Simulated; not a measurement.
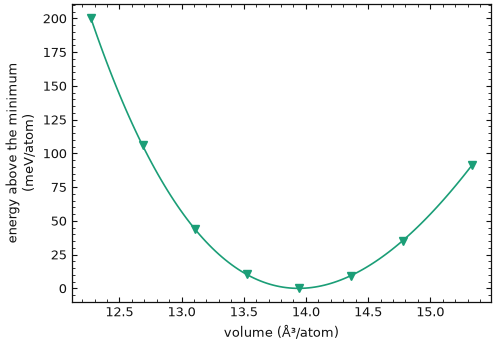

The figure shows the energy above the minimum against volume.

How it was computed, with an electronic-structure code: third-order Birch-Murnaghan fit to density functional energies at scaled volumes of the given relaxed cell, shape and atoms relaxed at each volume (as far as symmetry leaves them free); energies count from the fitted minimum; plane waves with PAW datasets, Γ-centred k mesh. Level: r2SCAN, no spin polarisation.

### For which of these solids was it computed?
A. NaI, Fm-3m (No. 225)
B. TiGeSb, P4/nmm (No. 129)
C. TiRh₃, Pm-3m (No. 221)

C, TiRh₃: energy above the minimum from 0.0 meV/atom to 200.7 meV/atom, V0 13.94 Å³/atom, B0 251 GPa. The others give: TiGeSb, energy above the minimum from 0.0 meV/atom to 25.2 meV/atom, V0 18.81 Å³/atom, B0 107 GPa; NaI, energy above the minimum from 0.0 meV/atom to 31.8 meV/atom, V0 33.71 Å³/atom, B0 17.2 GPa.

Timing: 21 of the runs behind this (inputs of 2 to 6 atoms) took 8.5 s to 7.3 min of wall time each (median 26 s), on one thread of Arm Neoverse V1 or Intel Xeon at 2.5 GHz (Skylake/Cascade Lake). The hosts were shared, and the program was a development build.
